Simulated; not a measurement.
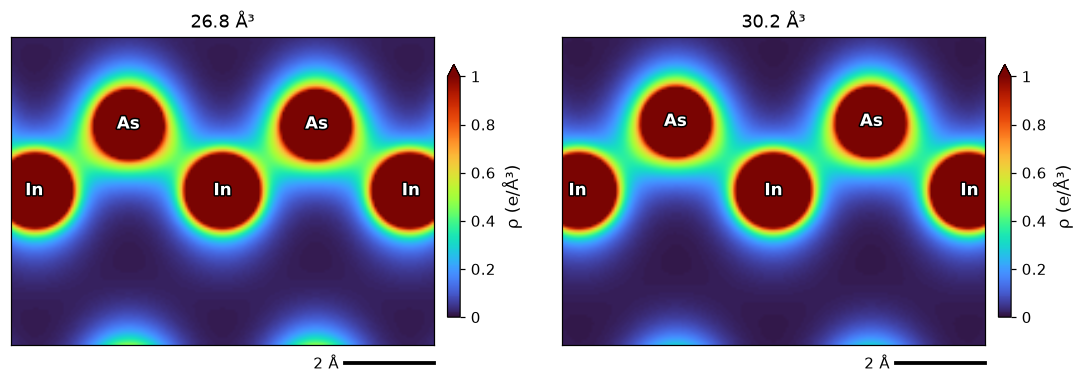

InAs. The valence electron density of cells scaled evenly to different volumes (given per atom above each panel), on the (011̄) plane of each (indices in the axes of the cell below), at one length scale and on one colour scale.

Method: DFT r2SCAN, scalar-relativistic, plane waves, PAW.

In a PAW calculation such maps are meaningful between the atoms, not at the nuclei.

The largest cell:

```
In As
1.0
     0.00000    3.11414    3.11414
     3.11414    0.00000    3.11414
     3.11414    3.11414    0.00000
In As
1 1
Direct
  0.00000 0.00000 0.00000
  0.25000 0.25000 0.25000
```

| volume (Å³/atom) | In–As contact in the plane (Å) | ρ at its midpoint (e/Å³) | pressure (GPa) | 
| --- | --- | --- | --- |
| 26.78 | 2.591 | 0.439 | 4.1 | 
| 28.49 | 2.645 | ? | ? | 
| 30.20 | 2.697 | 0.375 | −2.9 | 

Q: What values belong in the row with question marks?

A: Over the known rows ln ρ falls by 1.49 per Å of In–As distance (the line through the two), which gives 0.405 e/Å³ at 2.645 Å; the calculation gives 0.405 e/Å³. For the pressure, a straight line in volume between the neighbouring rows gives 0.6 GPa; the calculation gives 0.0, lower because pressure rises ever faster on compression.

Wall times with 2 atoms in the input: r2SCAN single point (2 runs), 5.8 to 6.9 s each; r2SCAN cell relaxation, 27 s. They ran on 2 threads of Arm Neoverse V2. Launch command: `dft run input.yaml --threads 2 --pin off --max-ram 5120MiB --backend cpu --events-out ev --progress --plain --runs-dir out`. This isn't a like-for-like benchmark. The hosts were shared, and the program was a development build.
